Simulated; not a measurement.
K2CoS2

```yaml
crystal:
  lattice:
    - [6.83415, 0.00000, 0.00000]
    - [0.00000, 12.69353, 0.00000]
    - [0.00000, 0.00000, 5.92936]
  atoms:
    - { symbol: K, position: [0.33368, 0.14614, 0.50000] }
    - { symbol: K, position: [0.83368, 0.64614, 0.00000] }
    - { symbol: K, position: [0.16632, 0.35386, 0.00000] }
    - { symbol: K, position: [0.66632, 0.85386, 0.50000] }
    - { symbol: K, position: [0.66632, 0.14614, 0.00000] }
    - { symbol: K, position: [0.16632, 0.64614, 0.50000] }
    - { symbol: K, position: [0.33368, 0.85386, 0.00000] }
    - { symbol: K, position: [0.83368, 0.35386, 0.50000] }
    - { symbol: Co, position: [0.00000, 0.00000, 0.25000] }
    - { symbol: Co, position: [0.50000, 0.50000, 0.75000] }
    - { symbol: Co, position: [0.00000, 0.00000, 0.75000] }
    - { symbol: Co, position: [0.50000, 0.50000, 0.25000] }
    - { symbol: S, position: [0.31786, 0.59907, 0.00000] }
    - { symbol: S, position: [0.81786, 0.09907, 0.50000] }
    - { symbol: S, position: [0.68214, 0.40093, 0.00000] }
    - { symbol: S, position: [0.18214, 0.90093, 0.50000] }
    - { symbol: S, position: [0.31786, 0.40093, 0.50000] }
    - { symbol: S, position: [0.81786, 0.90093, 0.00000] }
    - { symbol: S, position: [0.18214, 0.09907, 0.00000] }
    - { symbol: S, position: [0.68214, 0.59907, 0.50000] }
```

Space group Ibam; a cell that goes back to a database of computed crystals (as listed there, or changed since), not necessarily the ambient phase; started from the database_72 prototype, which need not be the ambient phase; spin-polarised.

Level of theory: DFT PBE, scalar-relativistic, plane waves, PAW.

The density is the valence pseudo-density of a PAW calculation; it isn't the true density close to the nuclei.

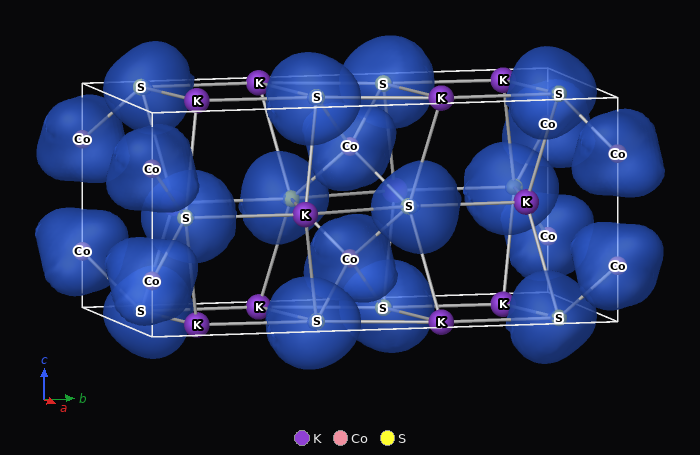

Figure 1. Isosurfaces of the spin density at +0.015 (blue) and −0.015 e/Å³ (red), seen slightly off an axis. Sticks mark near contacts.

> Where is the spin, and how is it ordered?

The largest spin moments sit on Co: +2.2 μB (×4) in one cell of 20 atoms, with smaller moments on other sites: S (up to +0.19 μB): parallel moments (a ferromagnetic arrangement) in this solution. The cell of the calculation (10 atoms) carries 6.0 μB of net spin moment.

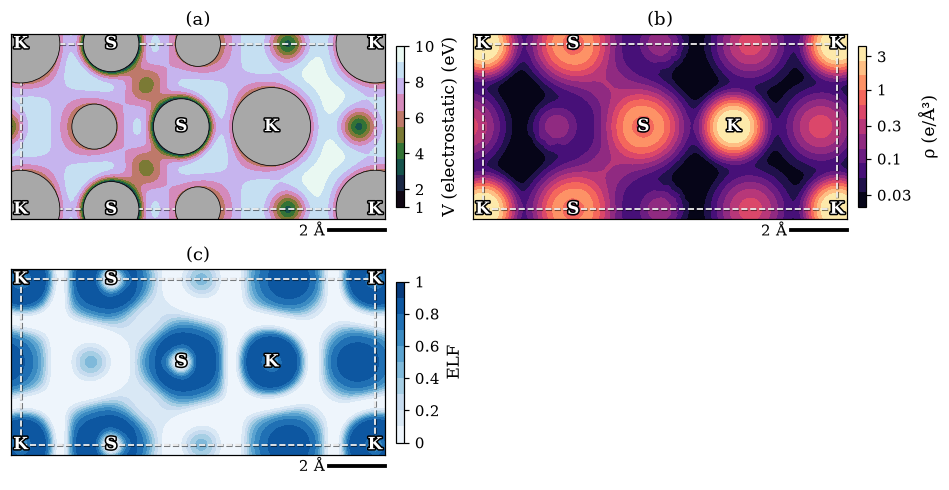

Figure 2. (a) electrostatic potential energy of an electron; (b) valence electron density; (c) electron localisation function on the (100) plane of the conventional cell. Grey discs cover the atomic cores in the potential map.

> What does the map show?

The section cuts through K and S sites.
Between the atoms the lowest density in this plane is 0.01 e/Å³.
The features right at K lie inside the PAW spheres, where the map follows smoothed inner orbitals and isn't to be read closely.
Outside the cores the potential energy rises away from the atoms and is highest about 1.7 Å from the nearest atoms; its zero is arbitrary.

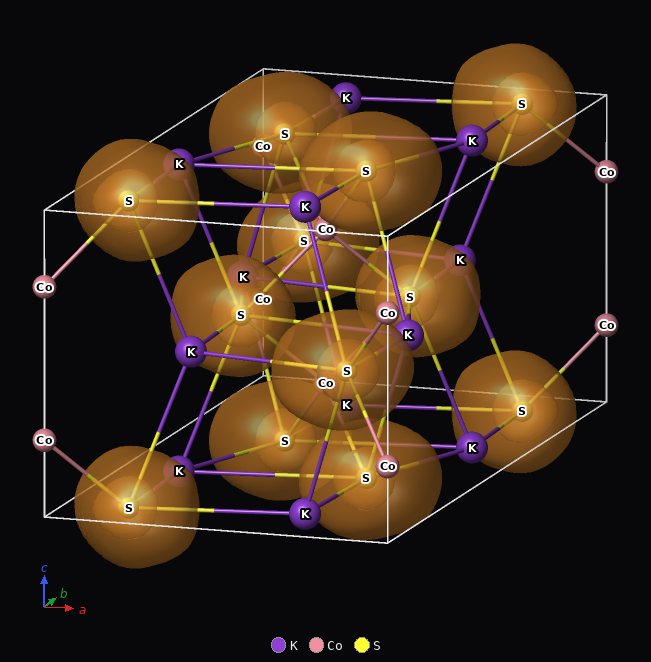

Figure 3. Isosurface of the electron localisation function at 0.75 (orange), seen slightly off an axis. Only the valence region is drawn (cores and ρ < 0.01 e/Å³ removed). Sticks mark near contacts.

> What do the ELF domains correspond to?

The surface consists of eight regions wrapped around S (the valence shell of each), counted in one cell of 20 atoms. Any copies at cell faces, edges or corners count once. Along the contacts the grid gives the following. Co–S (2.31 Å): the ELF peaks at about 0.85 in the valence shell of S, 0.8 Å from its nucleus, and is about 0.45 at the midpoint. K–S (3.20 Å): the ELF peaks at about 0.85 in the valence shell of S, 0.8 Å from its nucleus, and drops to about 0.05 between the two atoms; no shared electron pair shows on this line.

> Does the calculation make it a metal, or give it a gap?

It has no gap at the Fermi level in this calculation; for some compounds with open d or f shells that is a failure of the functional, or of the magnetic order tried, and not a property.

The PBE cell relaxation behind this (10 atoms in its input) needed 24 min on one thread of Intel Xeon Platinum 8375C (Ice Lake), with a peak memory of 2 GiB. The command was `dft run input.yaml --threads 1 --pin off --max-ram 2560MiB --backend cpu --events-out ev --progress --plain --runs-dir out`. The host was shared, so the time is rough. The program was a development build.
